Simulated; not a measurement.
Zr8BO16 (charge +1): single-point calculation (part 1 of 2)

System: Zr8BO16 (defect cell, 25 atoms in the cell, total charge +1).
Method: DFT, PBEsol, plane waves, PAW, no spin polarisation.

The structure derives from a Materials Project entry. Figures and captions count atoms from 1; the log counts them from 0 in places.

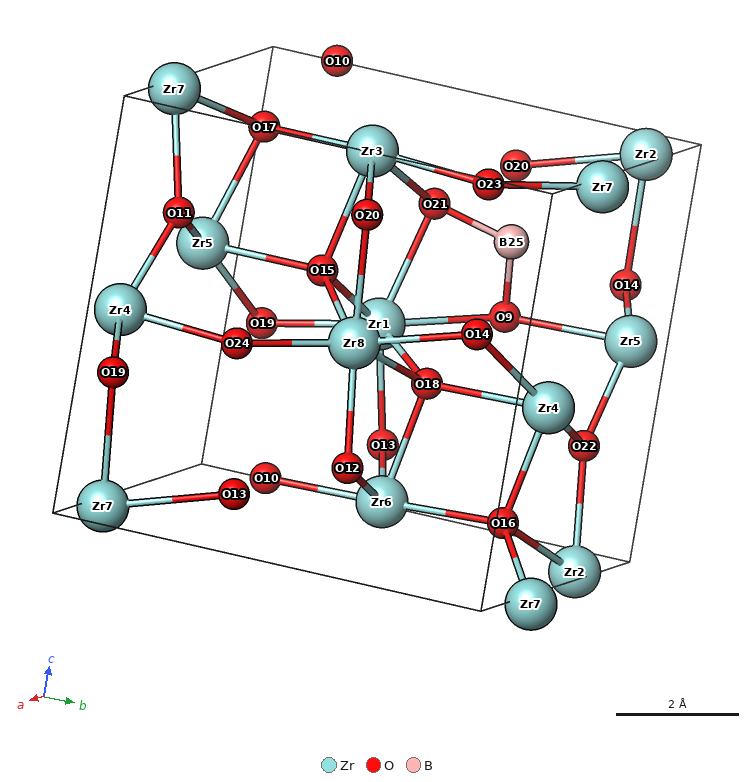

Figure 1. The structure as given in the input (ball-and-stick view of the cell of the calculation, seen slightly off an axis; atoms are numbered from 1 in the order of the input). An atom can appear more than once, as a periodic image.

## Input file
```yaml
crystal:
  lattice:
    - [-4.2511892966, 0.0, -5.2149190201]
    - [5.128220385, 5.2112696573, -0.0073855488]
    - [5.128220385, -5.2112696573, -0.0073855488]
  atoms:
    - { symbol: Zr, position: [0.1908228999, 0.4053614639, 0.452974931] }
    - { symbol: Zr, position: [0.2208169094, 0.9496961715, 0.9911165444] }
    - { symbol: Zr, position: [0.7276497885, 0.4930060967, 0.9513645781] }
    - { symbol: Zr, position: [0.7160177348, 0.9840124686, 0.450410756] }
    - { symbol: Zr, position: [0.310969375, 0.0156311528, 0.5693263887] }
    - { symbol: Zr, position: [0.2962314077, 0.5133403251, 0.0650063547] }
    - { symbol: Zr, position: [0.7708253971, 0.037577677, -0.0010698625] }
    - { symbol: Zr, position: [0.7821210234, 0.5434660211, 0.5099579103] }
    - { symbol: O, position: [0.170786122, 0.6788917336, 0.5324867468] }
    - { symbol: O, position: [0.1688990081, 0.2026715254, 0.033519462] }
    - { symbol: O, position: [0.6884717539, 0.0691701577, 0.6998390446] }
    - { symbol: O, position: [0.667266602, 0.5399454491, 0.1959075106] }
    - { symbol: O, position: [0.9851554908, 0.3952640345, 0.1368006742] }
    - { symbol: O, position: [0.9860780778, 0.8798658973, 0.6337107215] }
    - { symbol: O, position: [0.5163891372, 0.359796089, 0.6092502937] }
    - { symbol: O, position: [0.5250086399, 0.8657622508, 0.1239132427] }
    - { symbol: O, position: [0.4858244816, 0.164290477, 0.9041525722] }
    - { symbol: O, position: [0.4805975952, 0.6273457719, 0.396436367] }
    - { symbol: O, position: [0.0189238866, 0.0872105989, 0.3601397965] }
    - { symbol: O, position: [0.0258540322, 0.5998841054, 0.8591771475] }
    - { symbol: O, position: [0.3609481427, 0.5371386185, 0.7923488876] }
    - { symbol: O, position: [0.3406384978, 0.9599390033, 0.3092850303] }
    - { symbol: O, position: [0.8495683395, 0.8053322946, 0.9593113793] }
    - { symbol: O, position: [0.8472102719, 0.3000935427, 0.4593940834] }
    - { symbol: B, position: [0.353862695, 0.722534072, 0.7438814217] }
  host:
    lattice:
      - [5.128220385, 0.0, -0.0073855488]
      - [0.0, 5.2112696573, 0.0]
      - [-0.8770310884, 0.0, 5.2223045689]
    atoms:
      - { symbol: Zr, position: [0.7228105562, 0.956759471, 0.7906139656] }
      - { symbol: Zr, position: [0.7228105562, 0.543240529, 0.2906139656] }
      - { symbol: Zr, position: [0.2771894438, 0.456759471, 0.7093860344] }
      - { symbol: Zr, position: [0.2771894438, 0.043240529, 0.2093860344] }
      - { symbol: O, position: [0.0700315847, 0.1634255215, 0.8412436005] }
      - { symbol: O, position: [0.0700315847, 0.3365744785, 0.3412436005] }
      - { symbol: O, position: [0.5513872823, 0.2577276876, 0.0203395976] }
      - { symbol: O, position: [0.4486127177, 0.7577276876, 0.4796604024] }
      - { symbol: O, position: [0.5513872823, 0.2422723124, 0.5203395976] }
      - { symbol: O, position: [0.4486127177, 0.7422723124, 0.9796604024] }
      - { symbol: O, position: [0.9299684153, 0.6634255215, 0.6587563995] }
      - { symbol: O, position: [0.9299684153, 0.8365744785, 0.1587563995] }
total_charge: 1
basis:
  ecutwfc: 420
  xc_grid: 2
kpoints:
  mp_grid: { grid: [2, 2, 2], shift: [0.5, 0.5, 0.5] }
hamiltonian:
  xc: pbesol
scf:
  occupations: { method: gaussian, width: 0.01 }
  mixing: { algorithm: msr1, beta: 0.5, ndim: 2 }
output:
  forces: true
  eigenvalues: true
```

Launched with:
```bash
dft run input.yaml --threads 4 --pin off --max-ram 10240MiB --backend cpu --events-out ev --progress --plain --runs-dir out
```

## Output
```
Engine: dft, x86_64-unknown-linux-gnu
Pseudopotentials: kind: paw
Pseudopotential: Zr, paw, valence charge 12, recommended cutoff 420 eV (normal), Zr.paw
Pseudopotential: O, paw, valence charge 6, recommended cutoff 420 eV (normal), O.paw
Pseudopotential: B, paw, valence charge 3, recommended cutoff 420 eV (normal), B.paw
Functional definition: PBEsol
  exchange = pbesol_x
  correlation = pbesol_c
Crystal: 25 atoms, lattice volume = 279.060 Å³
Basis set: ecut = 420 eV, 5467 PW (Γ), exchange–correlation on 90×100×100 points (8 copies of the dense FFT grid, shifted against one another)
Bands: 122, of which v1, the nominal top of the filled ones, is band 97 counted from 1 (96 counted from 0)
Symmetry: 1 space group operations
Space group: P1 (ITA 1), of the structure as read, at distance tolerance 6.5e-5 Å
k-points: 4 of 8 (time reversal used)
Non-local potential: Zr, projectors of the file, l = 0: 3, l = 1: 2, l = 2: 2, l = 3: 2
Non-local potential: O, projectors of the file, l = 0: 2, l = 1: 2, l = 2: 1
Non-local potential: B, projectors of the file, l = 0: 2, l = 1: 2, l = 2: 1
PAW form: soft (Blöchl's): semilocal exchange-correlation on the pseudo side does not see the compensation charge
PAW frozen core: Zr, regenerated for the run's functional, and the local potential with it (the file was generated under x = pbe(κ = 0.804, μ = 0.2195149727645171), c = pbe(β = 0.06672455060314922))
PAW frozen core: O, regenerated for the run's functional, and the local potential with it (the file was generated under x = pbe(κ = 0.804, μ = 0.2195149727645171), c = pbe(β = 0.06672455060314922))
PAW frozen core: B, regenerated for the run's functional, and the local potential with it (the file was generated under x = pbe(κ = 0.804, μ = 0.2195149727645171), c = pbe(β = 0.06672455060314922))
PAW one-centre angular grid: Zr, 590 points (default); XC on 64 Gauss nodes
PAW one-centre angular grid: O, 110 points (default); XC on 64 Gauss nodes
PAW one-centre angular grid: B, 110 points (default); XC on 64 Gauss nodes
Initial density: superposition of atomic densities (neutral atoms scaled as one to the charged cell's electrons: chi_scale 0, normalization atom), corrected by the library's trained network
Initial wavefunctions: pseudopotential atomic-orbital guess
Functional: x = pbesol(κ = 0.804, μ = 0.12345679012345678), c = pbesol(β = 0.046)
SCF iter   1: F=—  HF=-42209.877237 eV  |F-HF|=—  |Δ(HF+E_count)|=         —  Δρ=1.07e-2  dr2=3.13e-1  ethr=1.77e-3  ⟨swp⟩=5.0  Hψ=1795  notcnv=0  defer=51
preconditioner: auto → Resta (q_TF=auto, 2.568 Å⁻¹)  ε∞=4.1  [insulator: Δε(μ)=1.969 eV  Ē_g=16.739 eV  σ=0.010 eV  W_gap=1.00  n_scr=74 (ndim 2)  ℏωp=29.7 eV  f_vac=0.019  D(μ)=0.00/eV (n_scr^D=0)  ε∞_Penn≈4.1]
SCF iter   2: F=—  HF=-42209.810989 eV  |F-HF|=—  |Δ(HF+E_count)|=   6.62e-2  Δρ=3.96e-3  dr2=3.00e-2  ethr=1.61e-4  ⟨swp⟩=2.0  Hψ=766  notcnv=0  defer=78
SCF iter   3: F=—  HF=-42209.807008 eV  |F-HF|=—  |Δ(HF+E_count)|=   3.98e-3  Δρ=1.77e-3  dr2=6.39e-3  ethr=1.54e-5  ⟨swp⟩=2.2  Hψ=645  notcnv=0  defer=42
automatic band count: iteration 3 solves 113 bands in place of 122: the levels show a gap, and the empty bands left out lie too high to hold charge; the band table lists the bands solved (type scf.n_extra_bands for more)
SCF iter   4: F=—  HF=-42209.807060 eV  |F-HF|=—  |Δ(HF+E_count)|=   5.18e-5  Δρ=8.92e-4  dr2=1.75e-3  ethr=3.30e-6  ⟨swp⟩=2.0  Hψ=648  notcnv=0  defer=42
SCF iter   5: F=—  HF=-42209.807066 eV  |F-HF|=—  |Δ(HF+E_count)|=   6.07e-6  Δρ=4.97e-4  dr2=6.21e-4  ethr=9.04e-7  ⟨swp⟩=2.0  Hψ=661  notcnv=0  defer=42
SCF iter   6: F=—  HF=-42209.807025 eV  |F-HF|=—  |Δ(HF+E_count)|=   4.08e-5  Δρ=2.51e-4  dr2=1.79e-4  ethr=3.20e-7  ⟨swp⟩=2.0  Hψ=661  notcnv=0  defer=42
SCF iter   7: F=—  HF=-42209.807006 eV  |F-HF|=—  |Δ(HF+E_count)|=   1.90e-5  Δρ=1.24e-4  dr2=4.98e-5  ethr=9.21e-8  ⟨swp⟩=2.0  Hψ=628  notcnv=0  defer=42
SCF iter   8: F=—  HF=-42209.807004 eV  |F-HF|=—  |Δ(HF+E_count)|=   2.10e-6  Δρ=8.83e-5  dr2=2.32e-5  ethr=2.57e-8  ⟨swp⟩=2.0  Hψ=672  notcnv=0  defer=42
SCF iter   9: F=—  HF=-42209.807005 eV  |F-HF|=—  |Δ(HF+E_count)|=   1.12e-6  Δρ=6.59e-5  dr2=1.14e-5  ethr=1.20e-8  ⟨swp⟩=2.0  Hψ=661  notcnv=0  defer=42
SCF iter  10: F=—  HF=-42209.807004 eV  |F-HF|=—  |Δ(HF+E_count)|=   1.09e-6  Δρ=2.12e-5  dr2=1.78e-6  ethr=5.85e-9  ⟨swp⟩=2.0  Hψ=636  notcnv=0  defer=42
SCF iter  11: F=—  HF=-42209.807005 eV  |F-HF|=—  |Δ(HF+E_count)|=   4.58e-7  Δρ=1.13e-5  dr2=4.89e-7  ethr=9.18e-10  ⟨swp⟩=2.0  Hψ=627  notcnv=0  defer=42
SCF iter  12: F=—  HF=-42209.807005 eV  |F-HF|=—  |Δ(HF+E_count)|=   2.16e-7  Δρ=1.21e-5  dr2=4.05e-7  ethr=2.52e-10  ⟨swp⟩=2.0  Hψ=642  notcnv=0  defer=42
SCF iter  13: F=-42209.807005 eV  HF=-42209.807005 eV  |F-HF|=3.47e-8  |Δ(HF+E_count)|=   2.39e-8  Δρ=5.66e-6  dr2=9.64e-8  ethr=5.15e-11  ⟨swp⟩=9.0  Hψ=1850  notcnv=0
SCF 1 converged in 13 iterations: F = -42209.807005 eV  dr2 = 9.64e-8
  greatest PAW one-centre occupation: 0.996 electrons in one spin orbital (limit 2), on the Zr atom at site 0 (counted from 0), in its partial waves of l = 0
```

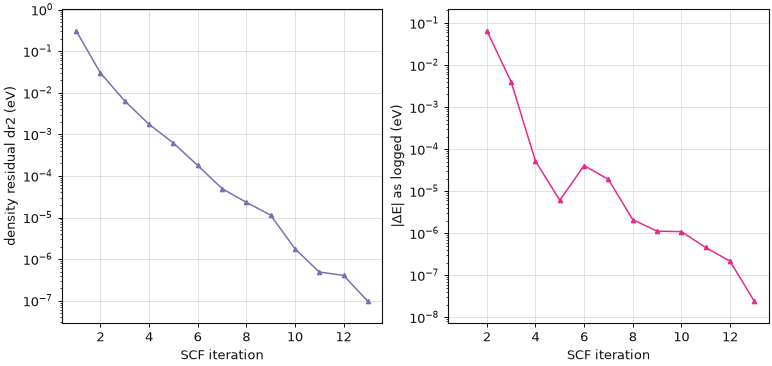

Figure 2. Convergence of the self-consistent field: density residual dr2 and size of the energy change against the SCF iteration. The residual falls at every step.

```
SCF converged after 13 iterations
Free energy (F): -42209.807005 eV
Harris-Foulkes:  -42209.807005 eV  (|F-HF|=3.47e-8)
Internal energy: -42209.807005 eV  (E = F + TS)
E sigma→0 (E₀):  -42209.807005 eV
Fermi energy:    13.533738 eV
--- Per-component energies (eV) ---
  E_band       = -657.110709
  E_kinetic    = 5529.469644
  E_local      = -9948.467608  (includes V_loc(G=0)·N_el)
  E_nonlocal   = 1401.384550
  E_hartree    = 3321.235587
  E_xc         = -2491.108079
  E_vxc        = -3069.681501  (∫ρ·V_xc dr)
  E_paw        = -25703.523722  (= ΣΔE_a)
  E_vpaw       = -1212.323704  (= ΣTr[D̂ρ^β])
  E_aug_tail   = 0.039710  (compensation charges beyond the density's cutoff)
  E_ewald      = -14320.742168
  E_core_change = 1.905081  (= ΣΔE_core)
  E_smearing   = -0.000000  (= −TS)
  E_closure    = 0.000000  (closes the sum)
  E_deformation_potential = 20.952019  (in the stress; not in F)
  Σ components = -42209.807005   (vs F -42209.807005, Δ=0.00e0)
```

The run behind this (25 atoms in its input) took 3.1 s of wall time on 4 threads of Intel Xeon 6975P-C (Granite Rapids), with a peak memory of 0.95 GiB. The machine was shared, and the program was a development build.
